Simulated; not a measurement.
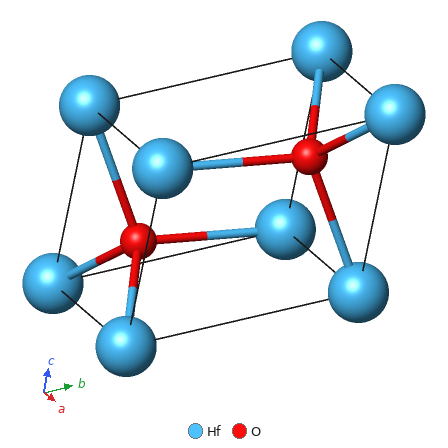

System: HfO₂, space group Fm-3m (No. 225). The picture shows the cell.

The given structure:
```xyz
3
Lattice="0.0000 2.5488 2.5488 2.5488 0.0000 2.5488 2.5488 2.5488 0.0000" Properties=species:S:1:pos:R:3 pbc="T T T"
Hf    0.0000    0.0000    0.0000
O     1.2744    1.2744    1.2744
O     3.8232    3.8232    3.8232
```

Calculation: mode Grüneisen parameters, minus d ln(frequency) over d ln(volume), from cells at 0.98 and 1.02 times the rest volume with shape and atoms relaxed, modes matched by rank; plane waves with PAW datasets, Γ-centred k mesh. Level: PBE, no spin polarisation.

wave cutoff 420 eV; k mesh 8×8×8; occupations fixed; phonon method linear response; q mesh 1×1×1.

Describe the result: the mode Grüneisen parameters against frequency.

They run from 1.49 to 4.83; none is negative, so every mode shown stiffens under compression.

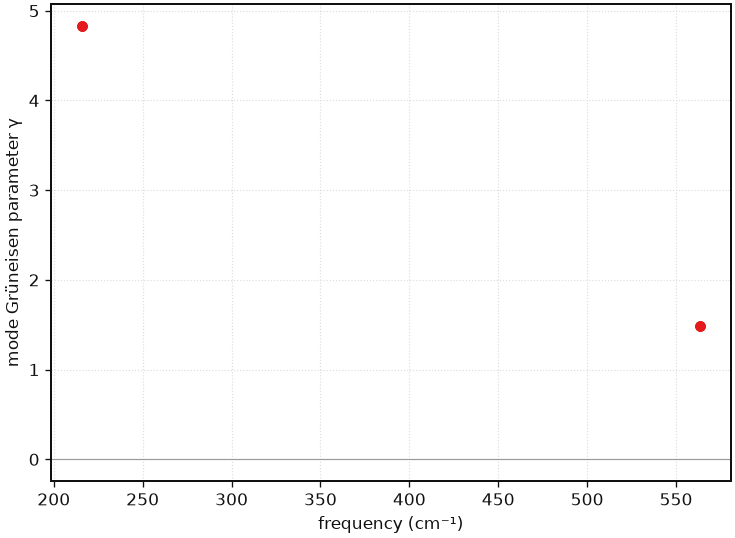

Time and hardware: 6 timed runs behind this needed 0.87 to 27 s of wall time each (median 17 s), on one thread of Intel Xeon Platinum 8488C (Sapphire Rapids) or Intel Xeon at 2.5 GHz (Skylake/Cascade Lake). The hosts were shared, and the program was a development build.
